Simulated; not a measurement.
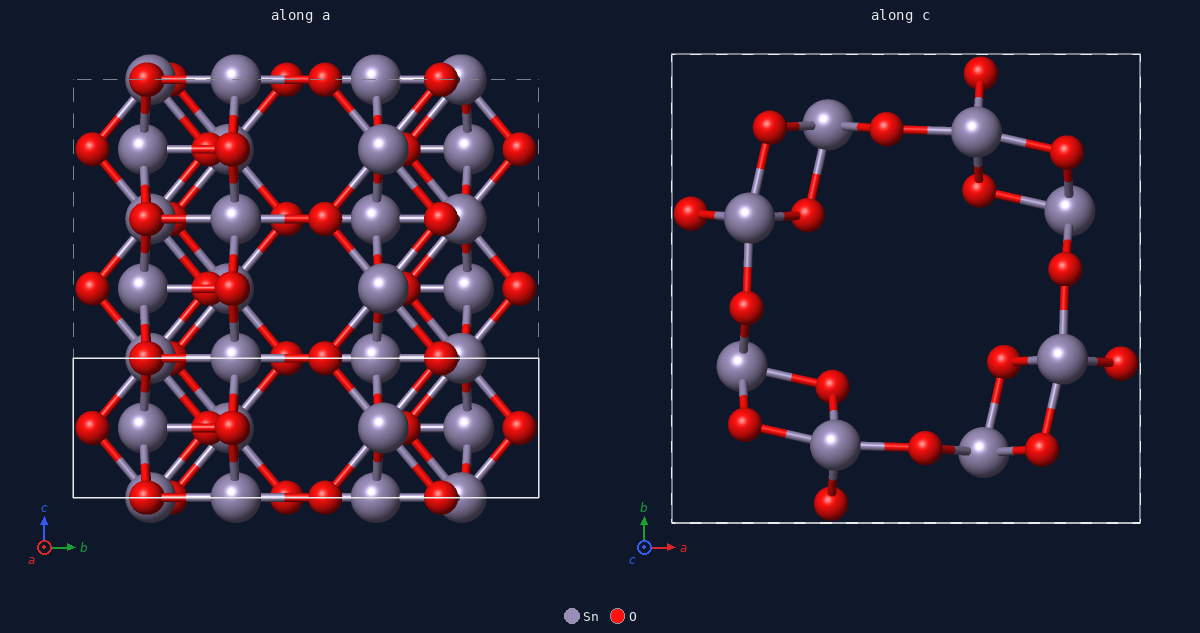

An orthographic ball-and-stick view of the structure, along the a axis and along the c axis. One conventional unit cell is drawn solid; the view covers 1×1×3 cells.

SnO$_{2}$, space group I4/m (No. 87), a = 10.66 Å, b = 10.66 Å, c = 3.19 Å, α = 90.00°, β = 90.00°, γ = 90.00°.

Theory: DFT, PBE0, plane waves, PAW. Numerical settings: a cutoff energy of 420 eV, k-points about 0.34 Å⁻¹ apart, no spin polarisation.

### What does the calculation say: metal or gapped?

An insulator at this level, with a gap of 4.39 eV, indirect; the smallest direct gap is 4.57 eV.

### What is the computed pressure?

The computed pressure is -1.4 GPa (stretched: it would shrink).

It derives from a structure listed in the Materials Project. Earlier steps of the study, as a rule a relaxation of our own, may have changed the cell and positions, so they can lie some per cent off the listed ones. A calculation with the program used it as input.

The PBE0 single point behind this (12 atoms in its input) took 4.8 min (wall time) on one NVIDIA H100 GPU, with 2 threads of AMD EPYC 7R13 (Zen 3). The host was shared with other jobs. The program was a development build.
